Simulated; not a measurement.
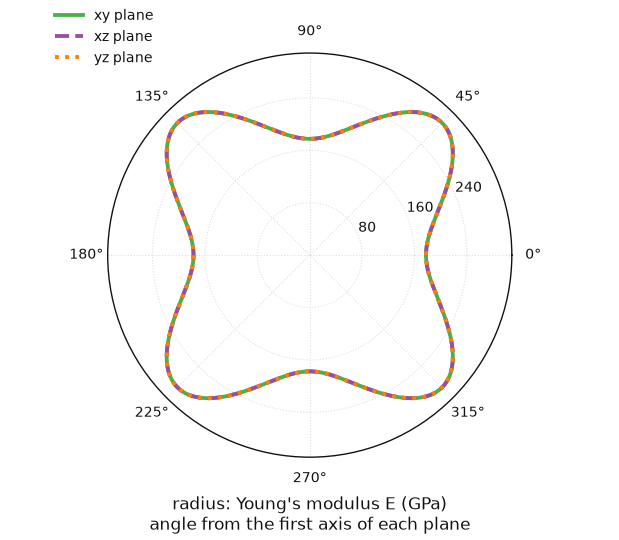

Plotted: Young's modulus as a function of direction in the xy, xz and yz planes.

Computed with an electronic-structure code: all-electron LAPW DFT, no spin polarisation; elastic constants in Voigt order on the axes of the given cell. Level: LDA.

Question: For which of these solids was it computed?
A. GaN, F-43m (No. 216), 11.4 Å³/atom
B. KBr, Fm-3m (No. 225), 35.9 Å³/atom
C. MgO, Fm-3m (No. 225), 9.2 Å³/atom

Answer: A, GaN: E along x, y, z: 177, 177, 177 GPa. The others give: MgO, E along x, y, z: 248, 248, 248 GPa; KBr, E along x, y, z: 27.1, 27.1, 27.1 GPa.

For GaN, limits of the calculation: cell stressed by over 3 GPa.

For MgO, limits of the calculation: cell stressed by over 3 GPa.

Time and hardware: 3 timed runs behind this (LDA elastic-constant; inputs of 2 atoms) took 12 s to 2.1 min of wall time each, on one thread of various Arm Neoverse and Intel Xeon processors. The hosts were shared, and the program was a development build.
